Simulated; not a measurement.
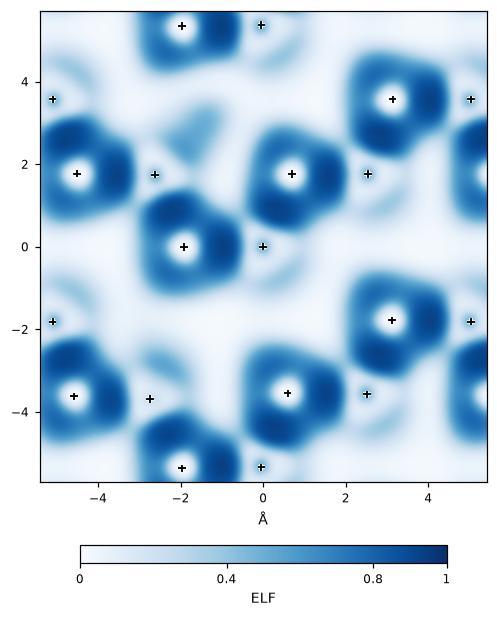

The electron localisation function on a plane through atoms (crosses mark nuclei in the plane).

These are results of DFT PBE, scalar-relativistic, plane waves, PAW, not measurements.

Candidates:
A. Si$_{16}$C$_{17}$ (cell with a defect), a = 6.19 Å, b = 6.19 Å, c = 10.13 Å, α = 90.00°, β = 90.00°, γ = 120.00°. 
B. V$_{2}$Ga$_{5}$, a = 8.99 Å, b = 8.99 Å, c = 2.68 Å, α = 90.00°, β = 90.00°, γ = 90.00°. Space group P4/mbm; computed without spin polarisation.
C. CaC$_{4}$O$_{4}$, a = 6.98 Å, b = 6.98 Å, c = 10.30 Å, α = 90.00°, β = 90.00°, γ = 90.00°. Space group I4₁/amd; a structure from a database of computed crystals, not necessarily the ambient phase.

Which candidate gave the map?

Answer. Candidate A: Si$_{16}$C$_{17}$ on the (110) plane of the calculation cell, which holds Si and C. Si–C (1.86 Å): the ELF peaks at about 0.90 between the atoms: a covalent bond.

Time and hardware: 3 timed runs behind this (inputs of 14 to 33 atoms) took 1.8 to 5 min of wall time each, on 4 threads of Intel Xeon Platinum 8259CL (Skylake/Cascade Lake) or Intel Xeon at 2.5 GHz (Skylake/Cascade Lake). The hosts were shared with other jobs. The program was a development build.
